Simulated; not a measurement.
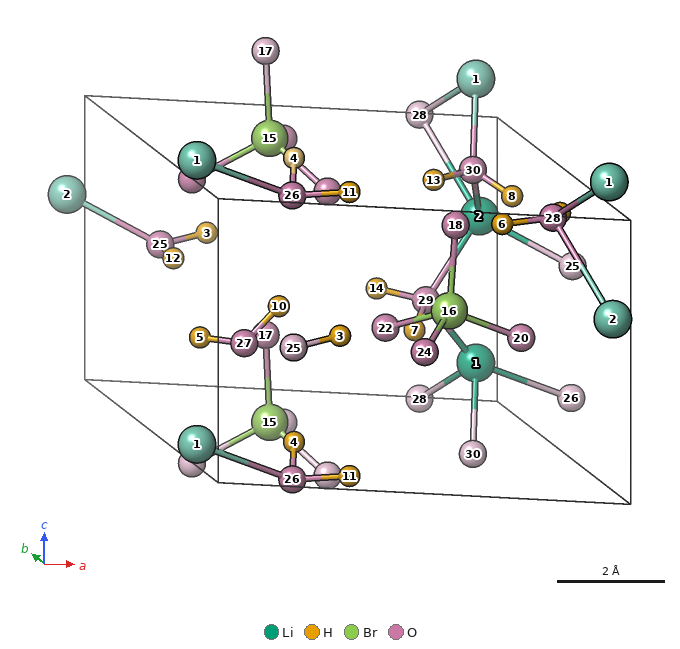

**Figure 1.** The input geometry (ball-and-stick view of the cell of the calculation, seen slightly off an axis; neighbours outside the cell are drawn fainter; atoms are numbered from 1 in the order of the input).

# Run report: LiH6BrO7, molecular dynamics (part 1 of 4)

- system: LiH6BrO7 (30 atoms in the cell)
- method: DFT r2SCAN-D3(BJ), scalar-relativistic, plane waves, PAW, no spin polarisation

The structure derives from an entry of the Crystallography Open Database. It belongs to a series of runs on one base structure; here: dynamics from the last frame of the run before. Figures and captions count atoms from 1; the log counts them from 0 in places.

**Output**
```
Warning: md: disabling space-group detection — thermal motion breaks the input geometry's symmetry, so no spatial operation reduces the k-mesh or symmetrises the density; time reversal is kept, so that k and −k are solved as one point where they differ and the mesh holds both, and exact exchange and, on two spinor components, a DFT+U term hold to it where the run has them: on two components no moment then forms, and a state that bears one, which a typed moment (crystal.atoms[].spin; refused beside efield: under a hybrid functional) reaches, can lie lower, under hf by electronvolts; crystal.symmetry.detect: false (a key that needs symmetry detection or time reversal refuses this as the deck is read) with time_reversal: false beside it drops time reversal too
Warning: the engine holds no damping parameters fitted to this dispersion correction and functional, so the run takes those fitted to r2scan beside the three-body term, which d3bj leaves out (hamiltonian.dispersion, under Limitations)
settings of this run that can trade accuracy for cost: accuracy: low. Do not mix this run's numbers with those of runs without the same settings; the input reference describes each key
Engine: dft, x86_64-unknown-linux-gnu
Pseudopotentials: kind: paw
Pseudopotential: Li, paw, valence charge 3, recommended cutoff 500 eV (meta_gga), Li.paw
Pseudopotential: H, paw, valence charge 1, recommended cutoff 500 eV (meta_gga), H.paw
Pseudopotential: Br, paw, valence charge 7, recommended cutoff 500 eV (meta_gga), Br.paw
Pseudopotential: O, paw, valence charge 6, recommended cutoff 500 eV (meta_gga), O.paw
Functional definition: r2SCAN
  parameter k0 = 0.174
  parameter k1 = 0.065
  parameter a1 = 4.9479
  exchange = r2scan_x(k0 = k0, k1 = k1, a1 = a1)
  correlation = r2scan_c
Crystal: 30 atoms, lattice volume = 295.133 Å³
Basis set: ecut = 500 eV, 7515 PW (Γ), exchange–correlation on 180×180×135 points (27 copies of the dense FFT grid, shifted against one another)
Bands: 88, of which v1, the nominal top of the filled ones, is band 58 counted from 1 (57 counted from 0)
Symmetry: 1 space group operations
k-points: 8
Non-local potential: Li, projectors of the file, l = 0: 3, l = 1: 2, l = 2: 1
Non-local potential: H, projectors of the file, l = 0: 2, l = 1: 1
Non-local potential: Br, projectors of the file, l = 0: 2, l = 1: 2, l = 2: 2
Non-local potential: O, projectors of the file, l = 0: 2, l = 1: 2, l = 2: 1
PAW form: soft (Blöchl's): semilocal exchange-correlation on the pseudo side does not see the compensation charge
PAW frozen core: Br, regenerated for the run's functional (the file was generated under x = pbe(κ = 0.804, μ = 0.2195149727645171), c = pbe(β = 0.06672455060314922))
PAW frozen core: O, regenerated for the run's functional (the file was generated under x = pbe(κ = 0.804, μ = 0.2195149727645171), c = pbe(β = 0.06672455060314922))
PAW one-centre angular grid: Li, 302 points (default); XC on 327 of its mesh's 2665 points in the sphere
PAW one-centre angular grid: H, 302 points (default); XC on 160 Gauss nodes
PAW one-centre angular grid: Br, 302 points (default); XC on 160 Gauss nodes
PAW one-centre angular grid: O, 302 points (default); XC on 160 Gauss nodes
Initial density: superposition of atomic densities (neutral atoms: chi_scale 0, normalization atom), corrected by the library's trained network
Initial wavefunctions: pseudopotential atomic-orbital guess
Functional: x = r2scan, c = r2scan; τ floored in thin density (d = 2e-4 eV/Å³)
SCF iter   1: F=-14131.394107 eV  HF=-14131.700877 eV  |F-HF|=3.07e-1  |Δ(HF+E_count)|=         —  Δρ=8.81e-3  dr2=2.22e-1  dr2_τ=1.69e0  ethr=1.77e-3  ⟨swp⟩=8.4  Hψ=3787  notcnv=0  defer=47
preconditioner: auto → Resta (q_TF=auto, 2.335 Å⁻¹)  ε∞=2.6  [insulator: Δε(μ)=3.621 eV  Ē_g=17.727 eV  σ=0.050 eV  W_gap=1.00  n_scr=58 (ndim 8)  ℏωp=22.7 eV  f_vac=0.114  D(μ)=0.00/eV (n_scr^D=0)  ε∞_Penn≈2.6]
SCF iter   2: F=-14131.506556 eV  HF=-14131.526742 eV  |F-HF|=2.02e-2  |Δ(HF+E_count)|=   1.74e-1  Δρ=4.97e-3  dr2=3.84e-2  dr2_τ=5.63e-3  ethr=1.92e-4  ⟨swp⟩=2.2  Hψ=1338  notcnv=0  defer=186
SCF iter   3: F=-14131.510220 eV  HF=-14131.516535 eV  |F-HF|=6.31e-3  |Δ(HF+E_count)|=   1.02e-2  Δρ=2.25e-3  dr2=1.32e-2  dr2_τ=1.54e-3  ethr=3.31e-5  ⟨swp⟩=2.0  Hψ=1032  notcnv=0  defer=18
automatic band count: iteration 3 solves 67 bands in place of 88: the levels show a gap, and the empty bands left out lie too high to hold charge; the band table lists the bands solved (type scf.n_extra_bands for more)
SCF iter   4: F=-14131.515225 eV  HF=-14131.516355 eV  |F-HF|=1.13e-3  |Δ(HF+E_count)|=   1.80e-4  Δρ=9.00e-4  dr2=2.27e-3  dr2_τ=3.10e-4  ethr=1.14e-5  ⟨swp⟩=2.0  Hψ=903  notcnv=0  defer=18
SCF iter   5: F=-14131.516248 eV  HF=-14131.516234 eV  |F-HF|=1.41e-5  |Δ(HF+E_count)|=   1.21e-4  Δρ=2.75e-4  dr2=2.16e-4  dr2_τ=2.82e-5  ethr=1.96e-6  ⟨swp⟩=2.4  Hψ=1022  notcnv=0  defer=18
SCF iter   6: F=-14131.516289 eV  HF=-14131.516293 eV  |F-HF|=4.24e-6  |Δ(HF+E_count)|=   5.98e-5  Δρ=1.24e-4  dr2=3.94e-5  dr2_τ=5.07e-6  ethr=1.86e-7  ⟨swp⟩=2.0  Hψ=941  notcnv=0  defer=18
SCF iter   7: F=-14131.516303 eV  HF=-14131.516311 eV  |F-HF|=8.26e-6  |Δ(HF+E_count)|=   1.77e-5  Δρ=7.46e-5  dr2=1.43e-5  dr2_τ=2.08e-6  ethr=3.40e-8  ⟨swp⟩=2.0  Hψ=937  notcnv=0  defer=18
SCF iter   8: F=-14131.515911 eV  HF=-14131.515911 eV  |F-HF|=2.49e-7  |Δ(HF+E_count)|=   4.00e-4  Δρ=1.73e-5  dr2=6.01e-7  dr2_τ=1.08e-7  ethr=1.23e-8  ⟨swp⟩=2.0  Hψ=860  notcnv=0  defer=18
SCF iter   9: F=-14131.515911 eV  HF=-14131.515911 eV  |F-HF|=1.44e-9  |Δ(HF+E_count)|=   3.70e-7  Δρ=7.38e-6  dr2=1.36e-7  dr2_τ=2.08e-8  ethr=5.18e-10  ⟨swp⟩=2.0  Hψ=958  notcnv=0  defer=18
SCF iter  10: F=-14131.515911 eV  HF=-14131.515911 eV  |F-HF|=1.06e-9  |Δ(HF+E_count)|=   4.88e-8  Δρ=2.69e-6  dr2=1.59e-8  dr2_τ=2.54e-9  ethr=2.59e-11  ⟨swp⟩=3.8  Hψ=2466  notcnv=0
SCF 1 converged in 10 iterations: F = -14131.515911 eV  dr2 = 1.59e-8
  greatest PAW one-centre occupation: 0.999 electrons in one spin orbital (limit 2), on the Li atom at site 1 (counted from 0), in its partial waves of l = 0
md step     0: t =     0.00 fs  T =  2400.0 K  F+E_penalty+E_count = -14131.51591134 eV  E_kin = 8.996496 eV  conserved = -14122.51941541 eV  (10 SCF iters)
Initial density: handed on by an earlier stage of this run
Initial wavefunctions: those handed on with the density
iter 1 solved again at ethr=3.14e-5 eV; its pass at ethr=3.10e-3 eV (dr2=3.64e-2 eV) is discarded
SCF iter   1: F=-14131.258196 eV  HF=-14131.249080 eV  |F-HF|=9.12e-3  |Δ(HF+E_count)|=         —  Δρ=5.60e-3  dr2=3.77e-2  dr2_τ=5.52e-2  ethr=3.14e-5  ⟨swp⟩=2.5  Hψ=2759  notcnv=0
automatic band count: iteration 1 solves 67 bands in place of 88: the levels show a gap, and the empty bands left out lie too high to hold charge; the band table lists the bands solved (type scf.n_extra_bands for more)
preconditioner: auto → Resta (q_TF=auto, 2.335 Å⁻¹)  ε∞=3.7  [insulator: Δε(μ)=3.482 eV  Ē_g=13.651 eV  σ=0.050 eV  W_gap=1.00  n_scr=58 (ndim 8)  ℏωp=22.5 eV  f_vac=0.114  D(μ)=0.00/eV (n_scr^D=0)  ε∞_Penn≈3.7]
SCF iter   2: F=-14131.268158 eV  HF=-14131.266601 eV  |F-HF|=1.56e-3  |Δ(HF+E_count)|=   1.75e-2  Δρ=2.81e-3  dr2=9.05e-3  dr2_τ=1.20e-3  ethr=3.14e-5  ⟨swp⟩=2.0  Hψ=1024  notcnv=0
SCF iter   3: F=-14131.268930 eV  HF=-14131.269688 eV  |F-HF|=7.58e-4  |Δ(HF+E_count)|=   3.09e-3  Δρ=8.61e-4  dr2=1.79e-3  dr2_τ=2.95e-4  ethr=7.80e-6  ⟨swp⟩=2.0  Hψ=970  notcnv=0
SCF iter   4: F=-14131.269713 eV  HF=-14131.269760 eV  |F-HF|=4.73e-5  |Δ(HF+E_count)|=   7.27e-5  Δρ=2.91e-4  dr2=2.54e-4  dr2_τ=2.63e-5  ethr=1.54e-6  ⟨swp⟩=2.1  Hψ=978  notcnv=0
SCF iter   5: F=-14131.269774 eV  HF=-14131.269792 eV  |F-HF|=1.82e-5  |Δ(HF+E_count)|=   3.19e-5  Δρ=1.35e-4  dr2=6.92e-5  dr2_τ=6.81e-6  ethr=2.19e-7  ⟨swp⟩=2.1  Hψ=931  notcnv=0
[...]
md step     1: t =     0.50 fs  T =  2335.0 K  F+E_penalty+E_count = -14131.26940213 eV  E_kin = 8.753009 eV  conserved = -14122.51639309 eV  (9 SCF iters, 3 dispersion substeps)
[... from here on the SCF iterations and repeated set-up lines of each step are left out, up to the last step ...]
md step     2: t =     1.00 fs  T =  2241.7 K  F+E_penalty+E_count = -14130.91691687 eV  E_kin = 8.403271 eV  conserved = -14122.51364538 eV  (9 SCF iters, 3 dispersion substeps)
md step     3: t =     1.50 fs  T =  2132.1 K  F+E_penalty+E_count = -14130.50404760 eV  E_kin = 7.992275 eV  conserved = -14122.51177236 eV  (9 SCF iters, 3 dispersion substeps)
md step     4: t =     2.00 fs  T =  2015.9 K  F+E_penalty+E_count = -14130.06641072 eV  E_kin = 7.556541 eV  conserved = -14122.50986952 eV  (9 SCF iters, 3 dispersion substeps)
md step     5: t =     2.50 fs  T =  1903.1 K  F+E_penalty+E_count = -14129.64037718 eV  E_kin = 7.133671 eV  conserved = -14122.50670623 eV  (6 SCF iters, 3 dispersion substeps)
md step     6: t =     3.00 fs  T =  1806.7 K  F+E_penalty+E_count = -14129.27622053 eV  E_kin = 6.772526 eV  conserved = -14122.50369490 eV  (5 SCF iters, 3 dispersion substeps)
md step     7: t =     3.50 fs  T =  1737.5 K  F+E_penalty+E_count = -14129.01705969 eV  E_kin = 6.513262 eV  conserved = -14122.50379725 eV  (6 SCF iters, 3 dispersion substeps)
md step     8: t =     4.00 fs  T =  1694.4 K  F+E_penalty+E_count = -14128.85903525 eV  E_kin = 6.351482 eV  conserved = -14122.50755287 eV  (5 SCF iters, 3 dispersion substeps)
md step     9: t =     4.50 fs  T =  1662.6 K  F+E_penalty+E_count = -14128.74497256 eV  E_kin = 6.232442 eV  conserved = -14122.51253082 eV  (5 SCF iters, 3 dispersion substeps)
md step    10: t =     5.00 fs  T =  1623.6 K  F+E_penalty+E_count = -14128.60146069 eV  E_kin = 6.086002 eV  conserved = -14122.51545861 eV  (9 SCF iters, 3 dispersion substeps)
md step    11: t =     5.50 fs  T =  1567.0 K  F+E_penalty+E_count = -14128.38847525 eV  E_kin = 5.874005 eV  conserved = -14122.51447003 eV  (6 SCF iters, 3 dispersion substeps)
md step    12: t =     6.00 fs  T =  1499.3 K  F+E_penalty+E_count = -14128.12944225 eV  E_kin = 5.620298 eV  conserved = -14122.50914451 eV  (6 SCF iters, 3 dispersion substeps)
md step    13: t =     6.50 fs  T =  1444.8 K  F+E_penalty+E_count = -14127.91671700 eV  E_kin = 5.415872 eV  conserved = -14122.50084508 eV  (6 SCF iters, 3 dispersion substeps)
md step    14: t =     7.00 fs  T =  1436.3 K  F+E_penalty+E_count = -14127.88057396 eV  E_kin = 5.384137 eV  conserved = -14122.49643665 eV  (5 SCF iters, 3 dispersion substeps)
md step    15: t =     7.50 fs  T =  1489.2 K  F+E_penalty+E_count = -14128.08490144 eV  E_kin = 5.582507 eV  conserved = -14122.50239430 eV  (6 SCF iters, 3 dispersion substeps)
md step    16: t =     8.00 fs  T =  1582.8 K  F+E_penalty+E_count = -14128.44484339 eV  E_kin = 5.933006 eV  conserved = -14122.51183705 eV  (6 SCF iters, 3 dispersion substeps)
md step    17: t =     8.50 fs  T =  1681.2 K  F+E_penalty+E_count = -14128.81830128 eV  E_kin = 6.302230 eV  conserved = -14122.51607170 eV  (6 SCF iters, 3 dispersion substeps)
md step    18: t =     9.00 fs  T =  1763.4 K  F+E_penalty+E_count = -14129.12734987 eV  E_kin = 6.610338 eV  conserved = -14122.51701203 eV  (6 SCF iters, 3 dispersion substeps)
md step    19: t =     9.50 fs  T =  1821.4 K  F+E_penalty+E_count = -14129.34600695 eV  E_kin = 6.827563 eV  conserved = -14122.51844436 eV  (5 SCF iters, 3 dispersion substeps)
md step    20: t =    10.00 fs  T =  1849.0 K  F+E_penalty+E_count = -14129.45096264 eV  E_kin = 6.931090 eV  conserved = -14122.51987275 eV  (10 SCF iters, 3 dispersion substeps)
md step    21: t =    10.50 fs  T =  1841.6 K  F+E_penalty+E_count = -14129.42316586 eV  E_kin = 6.903326 eV  conserved = -14122.51984024 eV  (5 SCF iters, 3 dispersion substeps)
md step    22: t =    11.00 fs  T =  1800.6 K  F+E_penalty+E_count = -14129.26735375 eV  E_kin = 6.749772 eV  conserved = -14122.51758166 eV  (5 SCF iters, 3 dispersion substeps)
md step    23: t =    11.50 fs  T =  1737.5 K  F+E_penalty+E_count = -14129.02513080 eV  E_kin = 6.513027 eV  conserved = -14122.51210429 eV  (5 SCF iters, 3 dispersion substeps)
md step    24: t =    12.00 fs  T =  1675.5 K  F+E_penalty+E_count = -14128.78560467 eV  E_kin = 6.280818 eV  conserved = -14122.50478666 eV  (5 SCF iters, 3 dispersion substeps)
md step    25: t =    12.50 fs  T =  1642.7 K  F+E_penalty+E_count = -14128.65895223 eV  E_kin = 6.157697 eV  conserved = -14122.50125552 eV  (5 SCF iters, 3 dispersion substeps)
md step    26: t =    13.00 fs  T =  1651.5 K  F+E_penalty+E_count = -14128.69569755 eV  E_kin = 6.190599 eV  conserved = -14122.50509815 eV  (5 SCF iters, 3 dispersion substeps)
md step    27: t =    13.50 fs  T =  1687.6 K  F+E_penalty+E_count = -14128.83814496 eV  E_kin = 6.326034 eV  conserved = -14122.51211132 eV  (6 SCF iters, 3 dispersion substeps)
md step    28: t =    14.00 fs  T =  1723.8 K  F+E_penalty+E_count = -14128.97798338 eV  E_kin = 6.461763 eV  conserved = -14122.51622082 eV  (6 SCF iters, 3 dispersion substeps)
md step    29: t =    14.50 fs  T =  1741.2 K  F+E_penalty+E_count = -14129.04371982 eV  E_kin = 6.527064 eV  conserved = -14122.51665543 eV  (5 SCF iters, 3 dispersion substeps)
md step    30: t =    15.00 fs  T =  1734.9 K  F+E_penalty+E_count = -14129.01930135 eV  E_kin = 6.503260 eV  conserved = -14122.51604105 eV  (9 SCF iters, 3 dispersion substeps)
md step    31: t =    15.50 fs  T =  1706.8 K  F+E_penalty+E_count = -14128.91305601 eV  E_kin = 6.397946 eV  conserved = -14122.51511012 eV  (5 SCF iters, 3 dispersion substeps)
md step    32: t =    16.00 fs  T =  1664.2 K  F+E_penalty+E_count = -14128.74935153 eV  E_kin = 6.238312 eV  conserved = -14122.51103999 eV  (5 SCF iters, 3 dispersion substeps)
md step    33: t =    16.50 fs  T =  1627.7 K  F+E_penalty+E_count = -14128.60413757 eV  E_kin = 6.101652 eV  conserved = -14122.50248552 eV  (6 SCF iters, 3 dispersion substeps)
md step    34: t =    17.00 fs  T =  1631.5 K  F+E_penalty+E_count = -14128.61198456 eV  E_kin = 6.115794 eV  conserved = -14122.49619057 eV  (6 SCF iters, 3 dispersion substeps)
md step    35: t =    17.50 fs  T =  1698.1 K  F+E_penalty+E_count = -14128.86573694 eV  E_kin = 6.365574 eV  conserved = -14122.50016336 eV  (6 SCF iters, 3 dispersion substeps)
md step    36: t =    18.00 fs  T =  1813.1 K  F+E_penalty+E_count = -14129.30771138 eV  E_kin = 6.796586 eV  conserved = -14122.51112565 eV  (5 SCF iters, 3 dispersion substeps)
md step    37: t =    18.50 fs  T =  1934.3 K  F+E_penalty+E_count = -14129.77140220 eV  E_kin = 7.250835 eV  conserved = -14122.52056697 eV  (6 SCF iters, 3 dispersion substeps)
md step    38: t =    19.00 fs  T =  2022.0 K  F+E_penalty+E_count = -14130.10394762 eV  E_kin = 7.579551 eV  conserved = -14122.52439630 eV  (6 SCF iters, 3 dispersion substeps)
md step    39: t =    19.50 fs  T =  2057.4 K  F+E_penalty+E_count = -14130.23507401 eV  E_kin = 7.712225 eV  conserved = -14122.52284855 eV  (6 SCF iters, 3 dispersion substeps)
md step    40: t =    20.00 fs  T =  2043.6 K  F+E_penalty+E_count = -14130.17873430 eV  E_kin = 7.660475 eV  conserved = -14122.51825896 eV  (10 SCF iters, 3 dispersion substeps)
md step    41: t =    20.50 fs  T =  1997.4 K  F+E_penalty+E_count = -14129.99996930 eV  E_kin = 7.487256 eV  conserved = -14122.51271329 eV  (6 SCF iters, 3 dispersion substeps)
md step    42: t =    21.00 fs  T =  1940.8 K  F+E_penalty+E_count = -14129.78229760 eV  E_kin = 7.275121 eV  conserved = -14122.50717616 eV  (6 SCF iters, 3 dispersion substeps)
md step    43: t =    21.50 fs  T =  1895.3 K  F+E_penalty+E_count = -14129.60812555 eV  E_kin = 7.104652 eV  conserved = -14122.50347401 eV  (5 SCF iters, 3 dispersion substeps)
md step    44: t =    22.00 fs  T =  1874.1 K  F+E_penalty+E_count = -14129.52955966 eV  E_kin = 7.025234 eV  conserved = -14122.50432521 eV  (5 SCF iters, 3 dispersion substeps)
md step    45: t =    22.50 fs  T =  1873.6 K  F+E_penalty+E_count = -14129.53261135 eV  E_kin = 7.023240 eV  conserved = -14122.50937113 eV  (6 SCF iters, 3 dispersion substeps)
md step    46: t =    23.00 fs  T =  1875.4 K  F+E_penalty+E_count = -14129.54435037 eV  E_kin = 7.029855 eV  conserved = -14122.51449536 eV  (6 SCF iters, 3 dispersion substeps)
md step    47: t =    23.50 fs  T =  1860.3 K  F+E_penalty+E_count = -14129.48983954 eV  E_kin = 6.973337 eV  conserved = -14122.51650209 eV  (5 SCF iters, 3 dispersion substeps)
md step    48: t =    24.00 fs  T =  1820.1 K  F+E_penalty+E_count = -14129.33844599 eV  E_kin = 6.822736 eV  conserved = -14122.51570949 eV  (6 SCF iters, 3 dispersion substeps)
md step    49: t =    24.50 fs  T =  1757.4 K  F+E_penalty+E_count = -14129.10209163 eV  E_kin = 6.587609 eV  conserved = -14122.51448306 eV  (5 SCF iters, 3 dispersion substeps)
md step    50: t =    25.00 fs  T =  1678.0 K  F+E_penalty+E_count = -14128.80409650 eV  E_kin = 6.290019 eV  conserved = -14122.51407722 eV  (10 SCF iters, 3 dispersion substeps)
md step    51: t =    25.50 fs  T =  1588.0 K  F+E_penalty+E_count = -14128.46458726 eV  E_kin = 5.952758 eV  conserved = -14122.51182971 eV  (6 SCF iters, 3 dispersion substeps)
md step    52: t =    26.00 fs  T =  1502.6 K  F+E_penalty+E_count = -14128.13695182 eV  E_kin = 5.632657 eV  conserved = -14122.50429484 eV  (6 SCF iters, 3 dispersion substeps)
md step    53: t =    26.50 fs  T =  1453.6 K  F+E_penalty+E_count = -14127.94493257 eV  E_kin = 5.448737 eV  conserved = -14122.49619555 eV  (5 SCF iters, 3 dispersion substeps)
md step    54: t =    27.00 fs  T =  1469.6 K  F+E_penalty+E_count = -14128.00709485 eV  E_kin = 5.509039 eV  conserved = -14122.49805559 eV  (7 SCF iters, 3 dispersion substeps)
md step    55: t =    27.50 fs  T =  1543.3 K  F+E_penalty+E_count = -14128.29458544 eV  E_kin = 5.785008 eV  conserved = -14122.50957752 eV  (6 SCF iters, 3 dispersion substeps)
md step    56: t =    28.00 fs  T =  1631.6 K  F+E_penalty+E_count = -14128.63569212 eV  E_kin = 6.116252 eV  conserved = -14122.51943980 eV  (7 SCF iters, 3 dispersion substeps)
md step    57: t =    28.50 fs  T =  1694.5 K  F+E_penalty+E_count = -14128.87270276 eV  E_kin = 6.351855 eV  conserved = -14122.52084811 eV  (7 SCF iters, 3 dispersion substeps)
md step    58: t =    29.00 fs  T =  1720.4 K  F+E_penalty+E_count = -14128.96559807 eV  E_kin = 6.448814 eV  conserved = -14122.51678362 eV  (6 SCF iters, 3 dispersion substeps)
md step    59: t =    29.50 fs  T =  1719.5 K  F+E_penalty+E_count = -14128.95875850 eV  E_kin = 6.445530 eV  conserved = -14122.51322874 eV  (5 SCF iters, 3 dispersion substeps)
md step    60: t =    30.00 fs  T =  1703.6 K  F+E_penalty+E_count = -14128.89851755 eV  E_kin = 6.386173 eV  conserved = -14122.51234443 eV  (10 SCF iters, 3 dispersion substeps)
md step    61: t =    30.50 fs  T =  1677.6 K  F+E_penalty+E_count = -14128.80033581 eV  E_kin = 6.288391 eV  conserved = -14122.51194452 eV  (5 SCF iters, 3 dispersion substeps)
md step    62: t =    31.00 fs  T =  1645.8 K  F+E_penalty+E_count = -14128.67818697 eV  E_kin = 6.169361 eV  conserved = -14122.50882645 eV  (6 SCF iters, 3 dispersion substeps)
md step    63: t =    31.50 fs  T =  1622.7 K  F+E_penalty+E_count = -14128.58617190 eV  E_kin = 6.082623 eV  conserved = -14122.50354935 eV  (6 SCF iters, 3 dispersion substeps)
md step    64: t =    32.00 fs  T =  1627.8 K  F+E_penalty+E_count = -14128.60378306 eV  E_kin = 6.101836 eV  conserved = -14122.50194682 eV  (6 SCF iters, 3 dispersion substeps)
md step    65: t =    32.50 fs  T =  1666.7 K  F+E_penalty+E_count = -14128.75438840 eV  E_kin = 6.247588 eV  conserved = -14122.50680048 eV  (6 SCF iters, 3 dispersion substeps)
automatic band count: iteration 1 solves 67 bands in place of 88: the levels show a gap, and the empty bands left out lie too high to hold charge; the band table lists the bands solved (type scf.n_extra_bands for more)
preconditioner: auto → Resta (q_TF=auto, 2.335 Å⁻¹)  ε∞=3.8  [insulator: Δε(μ)=2.864 eV  Ē_g=13.490 eV  σ=0.050 eV  W_gap=1.00  n_scr=58 (ndim 8)  ℏωp=22.7 eV  f_vac=0.096  D(μ)=0.00/eV (n_scr^D=0)  ε∞_Penn≈3.8]
md step    66: t =    33.00 fs  T =  1722.1 K  F+E_penalty+E_count = -14128.96859630 eV  E_kin = 6.455525 eV  conserved = -14122.51307123 eV  (6 SCF iters, 3 dispersion substeps)
```

Timing: the r2SCAN-D3(BJ) dynamics run behind this (30 atoms in its input) needed 22 min on 2 threads of Intel Xeon Platinum 8259CL (Skylake/Cascade Lake), with a peak memory of 1.2 GiB. Command: `dft run input.yaml --threads 2 --pin off --max-ram 5120MiB --backend cpu --events-out ev --progress --plain --runs-dir out`. The host was shared with other jobs. The program was a development build.
